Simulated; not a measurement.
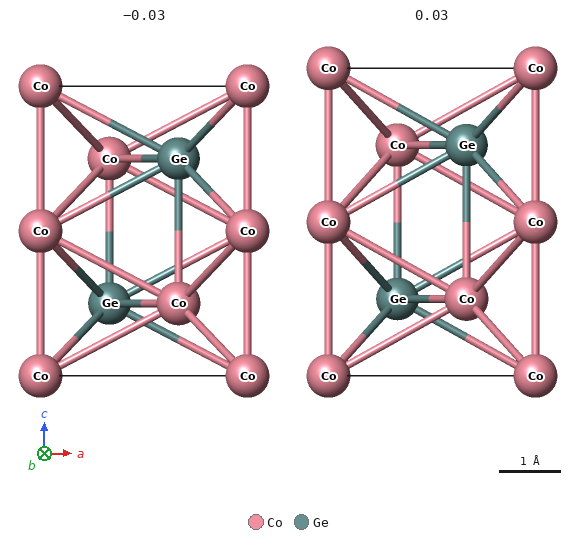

Solid Co2Ge (set up in P6_3/mmc), under strain along c alone (the other axes held, atoms fixed by symmetry), with energies (extrapolated to zero smearing) counted from the relaxed crystal, which is the row at zero. The picture shows the first and the last member. A ball-and-stick model of the cell of the calculation, seen along the b axis.

Computed with an electronic-structure code: DFT PBEsol, scalar-relativistic, plane waves, PAW. (plane-wave cutoff 420 eV; k-point mesh 12 × 12 × 8; occupations gaussian; smearing width 0.1 eV; no spin polarisation)

```json
{"strain": "−0.03", "energy (meV/atom)": "14.08", "a (Å)": "3.947", "c (Å)": "4.784"}
{"strain": "−0.02", "energy (meV/atom)": "6.02", "a (Å)": "3.947", "c (Å)": "4.833"}
{"strain": "−0.01", "energy (meV/atom)": "1.43", "a (Å)": "3.947", "c (Å)": "4.882"}
{"strain": "0.0", "energy (meV/atom)": "0.00", "a (Å)": "3.947", "c (Å)": "4.932"}
{"strain": "0.01", "energy (meV/atom)": "?", "a (Å)": "?", "c (Å)": "?"}
{"strain": "0.02", "energy (meV/atom)": "5.45", "a (Å)": "3.947", "c (Å)": "5.030"}
{"strain": "0.03", "energy (meV/atom)": "11.82", "a (Å)": "3.947", "c (Å)": "5.079"}
```

One row is withheld. What does the calculation give there?

Answer. A parabola through three neighbouring rows (0.0, 0.02, 0.03) gives, with Lagrange weights, (0.3333)(0.00) + (1.0000)(5.45) + (−0.3333)(11.82) = 1.51 meV/atom. The calculation gives 1.43 meV/atom (a = 3.947 Å, c = 4.981 Å). The estimate is 0.08 meV/atom too high. From the first member to the last: Co–Co 2.392 → 2.540 Å, Co–Ge 2.392 → 2.540 Å, Co–Ge 2.574 → 2.609 Å.

The whole series:

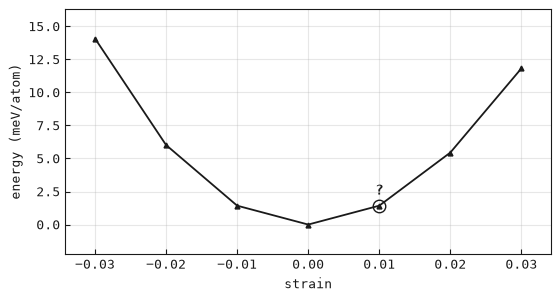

Cost: 7 of the runs behind this (PBEsol single point; inputs of 6 atoms) took 12 to 24 s of wall time each (median 17 s), on one thread of Intel Xeon 6975P-C (Granite Rapids) or virtual AMD Turin (Zen 5). Launch command: `dft run input.yaml --threads 1 --pin off --max-ram 2560MiB --backend cpu --events-out ev --progress --plain --runs-dir out`. The hosts were shared, so the times are rough. The program was a development build.
